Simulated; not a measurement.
# LiNbO3: what the fields show

Input file:

```
crystal:
  lattice:
    - [2.5096372688, -4.8068816715, 0.0235166674]
    - [2.5096372688, 4.8068816715, 0.0235166674]
    - [-1.1448206725, 0.0, 4.860591713]
  atoms:
    - { symbol: Li, position: [0.3421134951, 0.6578865049, 0.5] }
    - { symbol: Li, position: [0.6578865049, 0.3421134951, 0.5] }
    - { symbol: Nb, position: [0.1564813006, 0.8435186994, 0.0] }
    - { symbol: Nb, position: [0.8435186994, 0.1564813006, 0.0] }
    - { symbol: O, position: [0.7960307859, 0.7960307859, 0.7918706973] }
    - { symbol: O, position: [0.2039692141, 0.2039692141, 0.2081293027] }
    - { symbol: O, position: [0.0379378456, 0.4498377371, 0.7617800264] }
    - { symbol: O, position: [0.5501622629, 0.9620621544, 0.2382199736] }
    - { symbol: O, position: [0.9620621544, 0.5501622629, 0.2382199736] }
    - { symbol: O, position: [0.4498377371, 0.0379378456, 0.7617800264] }
kpoints:
  mp_grid: { grid: [6, 6, 6] }
  band_path:
    path:
      - [0.0, 0.0, 0.0]
      - [-0.5, 0.5, 0.0]
      - [-0.5, 0.5, 0.5]
      - [0.0, 0.0, 0.5]
      - [-0.5, 0.0, 0.5]
      - [-0.5, 0.0, 0.0]
    npoints: 1
hamiltonian:
  xc: r2scan
  dispersion: rvv10
scf:
  occupations: { method: fermi_dirac, width: 0.03 }
  n_extra_bands: 6
output:
  forces: true
  stress: true
  eigenvalues: true
  write_density: true
  write_potential: true
  elf: true
  volumetric_format: npy
```

Run with:

```sh
dft run input.yaml --threads 4 --pin off --max-ram 4608MiB --backend cpu --events-out ev --progress --plain --runs-dir out
```

Below, planes, directions and counts refer to the conventional cell (a = 5.02 Å, b = 9.61 Å, c = 4.99 Å, α = 90.00°, β = 102.72°, γ = 90.00°).

Space group C2/m; a structure from a database of computed crystals, not necessarily the ambient phase; started from the database structure prototype, which need not be the ambient phase.

Theory: DFT, r2SCAN+rVV10, plane waves, PAW.

Core electrons are frozen (PAW), and the valence fields are smoothed inside the atomic spheres.

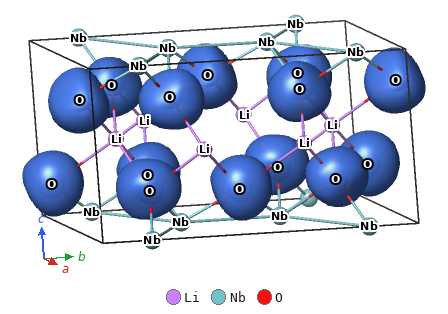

Figure 1. Isosurface of the ELF at 0.7 (blue), seen slightly off an axis. Core shells and regions of very low density are left out. Sticks mark near contacts.

> Identify the bonds, lone pairs and shells in this picture.

At this value the surface marks out twelve regions wrapped around O (the valence shell of each), counted in one cell of 20 atoms. Regions shared between cells count once.


Nb–O (1.94 Å): the ELF peaks at about 0.80 in the valence shell of O, 0.6 Å from its nucleus, and drops to about 0.30 between the two atoms (no localised pair shows between them). Li–O (2.05 Å): the ELF peaks at about 0.85 in the valence shell of O, 0.6 Å from its nucleus, and falls to about 0 next to Li: an ionic contact with no shared pair.

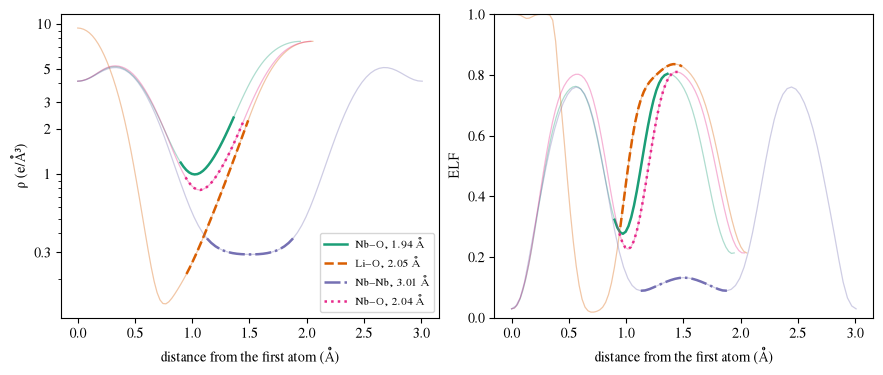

Figure 2. Valence charge density (pseudo) and ELF along straight lines between neighbouring atoms. Thin, pale parts lie inside the atomic spheres.

> What can be read from the curves?

Nb–O (1.94 Å): the density is about 1 e/Å³ at the midpoint; the ELF peaks at about 0.80 in the valence shell of O, 0.6 Å from its nucleus, and drops to about 0.30 between the two atoms; no localised pair shows between them.
Li–O (2.05 Å): ρ at the midpoint is about 0.28 e/Å³; the ELF peaks at about 0.85 in the valence shell of O, 0.6 Å from its nucleus, and falls to about 0 next to Li (an ionic contact with no shared pair).
Nb–Nb (3.01 Å): ρ at the midpoint is about 0.29 e/Å³; the ELF is about 0.15 at the midpoint; no localised pair shows between them.
Nb–O (2.04 Å): ρ is about 0.8 e/Å³ halfway; the ELF peaks at about 0.80 in the valence shell of O, 0.6 Å from its nucleus, and drops to about 0.25 between the two atoms; no shared electron pair shows on this line.

> Does the calculation give a band gap?

It is gapped, with a Kohn–Sham gap of 4.0 eV on the k-point mesh (the band edges may lie off the mesh, which would make the gap smaller).

The r2SCAN+rVV10 single point behind this (10 atoms in its input) took 19 s of wall time on 4 threads of Arm Neoverse V1, with a peak memory of 1 GiB. The host was shared with other jobs. The program was a development build.
